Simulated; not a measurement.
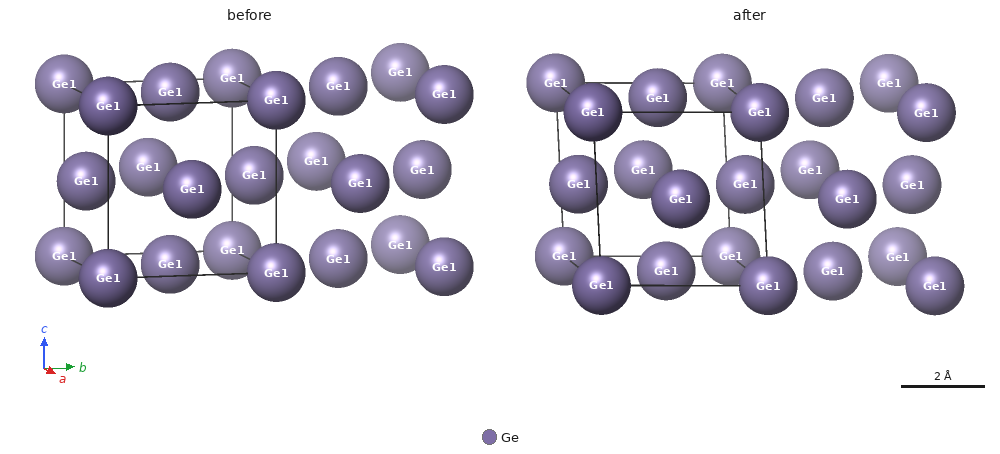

Left: a symmetric starting cell of Ge. Right: the same structure after one change, at the same scale. A spheres-only model of the conventional cell (4 times the calculation's cell), repeated 1 × 2 × 1 with one cell outlined, seen slightly off an axis. Lengths and directions refer to the drawn axes.

Theory: DFT PBE, scalar-relativistic, plane waves, PAW. (plane-wave cutoff 420 eV; k-point mesh 15 × 15 × 15; occupations gaussian; smearing width 0.1 eV; no spin polarisation)

**What was changed?**

The cell is strained by −7.8 % along [1 1 1] and +4.2 % across it (volume +0.2 %), the atoms keeping their fractional coordinates. No relaxation follows. The starting cell wasn't computed here and needn't be at equilibrium, so pressure and forces aren't due to the change alone.

**What does the change do?**

Some distances before and after: Ge–Ge 2.968 → 2.860 to 3.093 Å. The space group (tolerance 0.01 Å) goes from Fm-3m (No. 225) to R-3m (No. 166). The pressure is 4.3 GPa (not all of it need come from the change, since the unchanged cell can be under pressure at this level too). The principal stresses (compression positive) are 6.4 GPa along [1 1 1] and 3.2 GPa across it. All forces vanish by symmetry.

Cost: the PBE single point behind this took 8.4 s of wall time on one thread (processor not recorded). Launch command: `dft run input.yaml --threads 1 --pin off --max-ram 1331MiB --backend cpu --events-out ev --progress --plain --runs-dir out`. The program was a development build.
